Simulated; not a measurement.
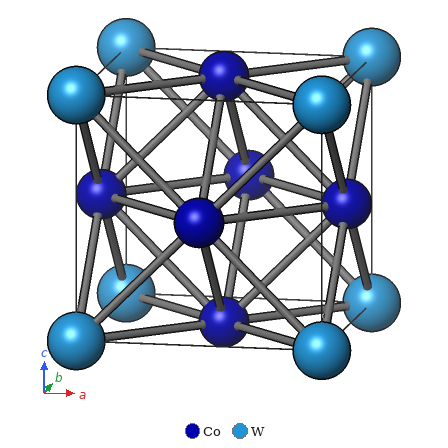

System: Co₃W, space group Pm-3m (No. 221). The picture shows the cell.

Structure:
```yaml
crystal:
  lattice:
    - [3.56687, 0.00000, 0.00000]
    - [0.00000, 3.56687, 0.00000]
    - [0.00000, 0.00000, 3.56687]
  atoms:
    - { symbol: Co, position: [0.50000, 0.50000, 0.00000] }
    - { symbol: Co, position: [0.50000, 0.00000, 0.50000] }
    - { symbol: Co, position: [0.00000, 0.50000, 0.50000] }
    - { symbol: W, position: [0.00000, 0.00000, 0.00000] }
```

Input of one of the runs behind the figure:
```
crystal:
  lattice:
    - [3.5668730067, 0.0, 0.0]
    - [0.0, 3.5668730067, 0.0]
    - [0.0, 0.0, 7.1337460134]
  atoms:
    - { symbol: Co, position: [0.5, 0.5, 0.0], spin: 3.0 }
    - { symbol: Co, position: [0.5, 0.0, 0.25], spin: 3.0 }
    - { symbol: Co, position: [0.0, 0.5, 0.25], spin: 3.0 }
    - { symbol: W, position: [0.0, 0.0, 0.0] }
    - { symbol: Co, position: [0.5, 0.5, 0.5], spin: -3.0 }
    - { symbol: Co, position: [0.5, 0.0, 0.75], spin: -3.0 }
    - { symbol: Co, position: [0.0, 0.5, 0.75], spin: -3.0 }
    - { symbol: W, position: [0.0, 0.0, 0.5] }
basis:
  ecutwfc: 420
kpoints:
  mp_grid: { grid: [12, 12, 6] }
hamiltonian:
  xc: pbesol
scf:
  occupations: { method: gaussian, width: 0.1 }
  lower_state_search: "off"
output:
  forces: true
  stress: true
  eigenvalues: true
  populations: true
magnetization:
  spin_polarized: true
```

Launched with:
```bash
dft run input.yaml --threads 1 --pin off --max-ram 2560MiB --backend cpu --events-out ev --progress --plain --runs-dir out
```

Calculation: several magnetic starts of one crystal ranked at fixed atoms, signs over the magnetic atoms (u up, d down), a propagation vector with a half doubling the cell with reversed moments; plane-wave DFT of a periodic cell. Level: PBEsol.

- cell charge: 0 e
- exact exchange fraction: 0
- dispersion correction: none
- potentials: PAW default
- wave cutoff: 420 eV
- k mesh: 12x12x12
- k shift: none
- occupation rule: Gaussian
- occupation width: 0.1 eV

The k mesh is that of the cell as given; doubled cells use half as many points along the doubled vectors; key: 1 = non-magnetic; 2 = ferromagnetic; 3 = parallel large; 4 = ferrimagnetic (signs uud); 5 = antiferromagnetic doubled q=(0 0 1/2); 6 = antiferromagnetic doubled q=(0 1/2 1/2); 7 = antiferromagnetic doubled q=(1/2 1/2 1/2); 8 = parallel small.

Describe the result: the energy above the lowest of each magnetic start.

No. 4 ended ferromagnetic; no. 5 ended non-magnetic; no. 6 ended non-magnetic; no. 7 ended non-magnetic. Among these starts the lowest are no. 2, no. 3, no. 4 and no. 8, which are equal within what the calculation resolves; the next, no. 1, is 1.943 meV/atom higher. In rising order: no. 2 (0.000), no. 3 (0.000), no. 4 (0.000), no. 8 (0.000), no. 1 (1.943), no. 5 (1.943), no. 6 (1.943), no. 7 (1.943), in meV/atom. The largest site moment, in μB, is 0.000 for no. 1, 0.249 for no. 2, 0.249 for no. 3, 0.249 for no. 4, 0.000 for no. 5, 0.000 for no. 6, 0.000 for no. 7 and 0.249 for no. 8. The final order is non-magnetic for no. 1, ferromagnetic for no. 2, ferromagnetic for no. 3, ferromagnetic for no. 4, non-magnetic for no. 5, non-magnetic for no. 6, non-magnetic for no. 7 and ferromagnetic for no. 8.

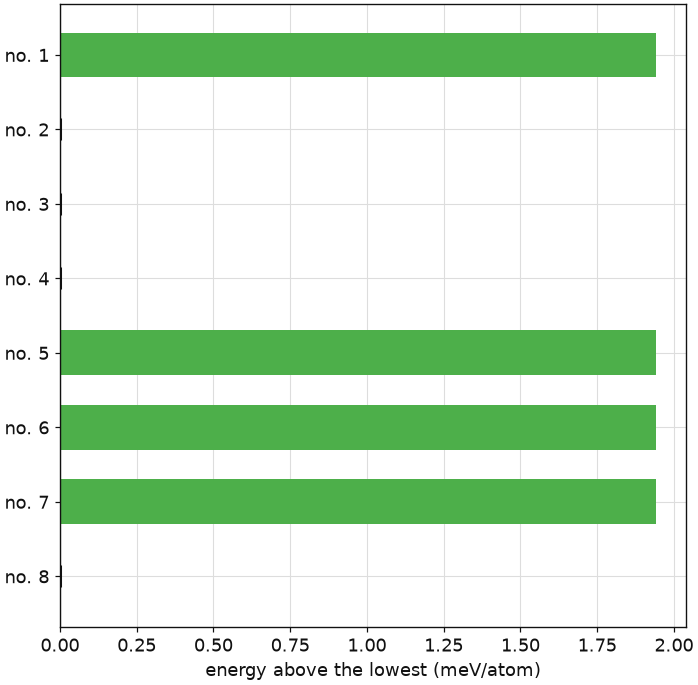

Note: in some of the runs the starting moments died away.

Time and hardware: 8 timed runs behind this (PBEsol single point; inputs of 4 to 8 atoms) took 7.1 s to 6.8 min of wall time each (median 62 s), on one thread of Arm Neoverse V1. The hosts were shared, and the program was a development build.
